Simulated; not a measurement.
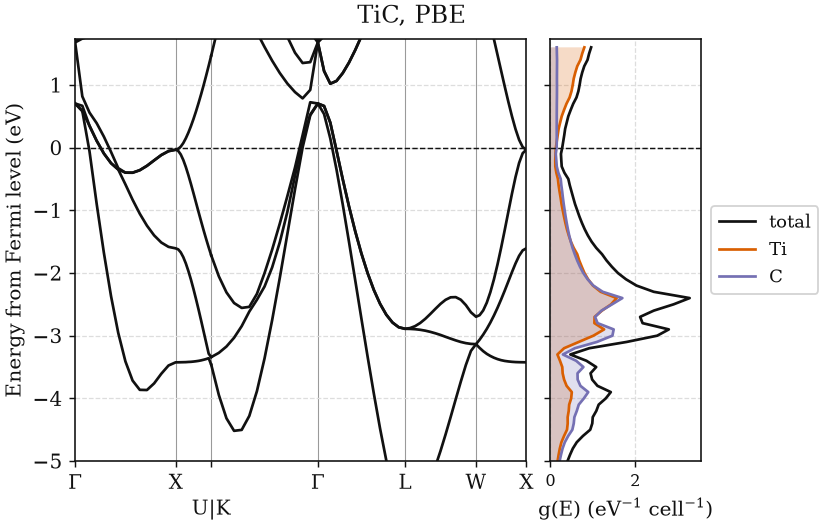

Band structure and density of states of TiC, space group Fm-3m, 2 atoms in the cell. Level of theory: DFT PBE, scalar-relativistic, plane waves, PAW, no spin polarisation, 16×16×16 k mesh. Energies are counted from the Fermi level. The partial curves are projected on Löwdin-orthogonalised atomic shells.

A metal: 4 bands cross the Fermi level along this path. The density of states at the Fermi level is about 0.28 per eV and cell (mean within 0.25 eV), or 0.14 per atom. By projected weight, the states within 0.3 eV of the Fermi level are C (50 %) and Ti (50 %). The tallest peak in the window is at −2.4 eV; by projected weight it is C (50 %) and Ti (50 %).

A run of the PBE single point behind this (2 atoms in its input) took 21 s of wall time on one thread of Intel Xeon Platinum 8259CL (Skylake/Cascade Lake). The host was shared, and the program was a development build.
